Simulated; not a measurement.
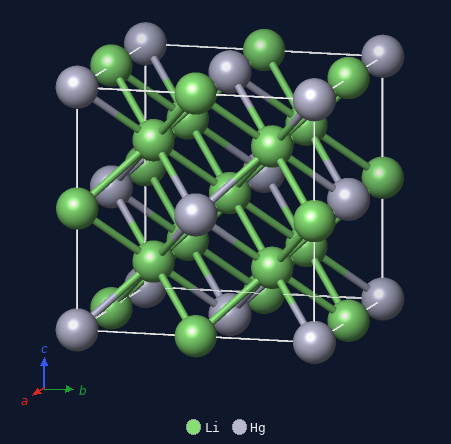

The image is a ball-and-stick drawing of a crystal, viewed slightly off an axis. Atoms at the boundary of the conventional unit cell (the box) are drawn once for each face, edge or corner they touch.

The composition is Li3Hg.

Structure type?

D0₃ (BiF₃ or Fe₃Al type).

Describe the bonded network.

The bonds build a three-dimensional framework.

Provenance: a structure as deposited in the Crystallography Open Database. The cell was then strained or its atoms displaced on purpose. An electronic-structure calculation with the program was run on it.

Cost: the PBEsol single point behind this (4 atoms in its input) took 2.7 s of wall time on one thread (processor not recorded). The program was a development build.
